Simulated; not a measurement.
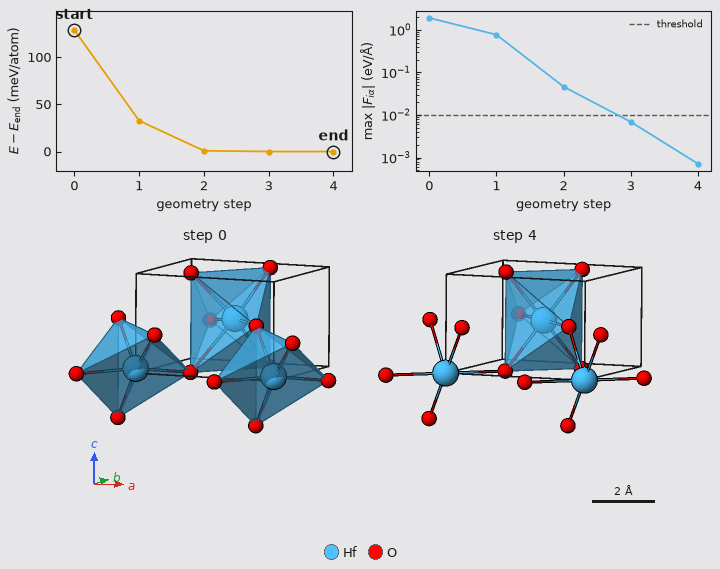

First and last geometry of a relaxation of solid HfO₂ (set up in P1), with the history of the run. A polyhedral model of the cell of the calculation, seen slightly off an axis.

Case: all atoms moved at random, sigma 0.1 Å for each component, cell strained at random, sigma 0.01; relaxed back.

Level of theory: DFT PBE, scalar-relativistic, plane waves, PAW.

The input:
```yaml
crystal:
  lattice:
    - [4.8583282187, -0.0295033482, -0.0336594781]
    - [-0.0295033482, 4.8449875023, 0.0369498625]
    - [-0.0223300024, 0.0245128732, 3.250975723]
  atoms:
    - { symbol: Hf, position: [-0.007407087, 0.0208132354, 0.0432500815] }
    - { symbol: Hf, position: [0.517443926, 0.500077587, 0.5169078202] }
    - { symbol: O, position: [0.2259210074, 0.7794986767, 0.4345157343] }
    - { symbol: O, position: [0.2746649124, 0.3100452055, -0.0164606461] }
    - { symbol: O, position: [0.6921095036, 0.6984107818, 0.012891997] }
    - { symbol: O, position: [0.7972677376, 0.1911545136, 0.5088950131] }
basis:
  ecutwfc: 420
kpoints:
  mp_grid: { grid: [6, 6, 8] }
hamiltonian:
  xc: pbe
scf:
  occupations: { method: gaussian, width: 0.05 }
output:
  forces: true
  stress: true
  eigenvalues: true
relax:
  adjacent_minimum: "off"
  f_tol: 0.01
  max_steps: 80
  cell: { stress_tol: 0.1 }
```

Command:
```bash
dft run input.yaml --threads 1 --pin off --max-ram 2560MiB --backend cpu --events-out ev --progress --plain --runs-dir out
```

What do the curves and the structures tell?

The run was cut off at its time limit before the program reported convergence, but its last step already meets the force threshold: the largest component is 0.00072 eV/Å against 0.01 eV/Å. The pressure is within 0.01 GPa of its target. The energy falls by 129 meV per atom in 4 geometry steps. Largest force component: 1.9 eV/Å at the start, 0.00072 eV/Å at the end. The pressure goes from 6.02 to 0.01 GPa. The largest move relative to the cell is that of O3, 0.29 Å along [−1 1 2]. Largest moves by element: O 0.29 Å, Hf 0.18 Å. The drawn cell changes as follows: a 4.859 → 4.880 Å (+0.4 %), b 4.845 → 4.878 Å (+0.7 %), c 3.251 → 3.238 Å (−0.4 %), α 89.1° → 90.0°, β 90.8° → 90.0°, γ 90.7° → 90.0°; the volume changes by +0.7 %. Some distances before and after: Hf1–O3 2.595 → 2.105 Å, Hf2–O4 2.283 → 2.104 Å, Hf1–O4 1.958 → 2.105 Å, Hf2–O3 1.984 → 2.106 Å. New near contacts form: Hf1–O3 (2.59 → 2.10 Å). Among the angles between lasting bonds that change: Hf1–O3–Hf2 149.4° → 129.6°, O3–Hf1–O6 163.2° → 180.0°, O3–Hf1–O6 92.2° → 79.4°. The space group (tolerance 0.01 Å) goes from P1 (No. 1) to P4_2/mnm (No. 136).

Cost: the PBE cell relaxation behind this (6 atoms in its input) was stopped at its time limit after 7.1 min of wall time on one thread of Arm Neoverse V1, with a peak memory of 0.6 GiB. The host was shared, so the time is rough. The program was a development build.
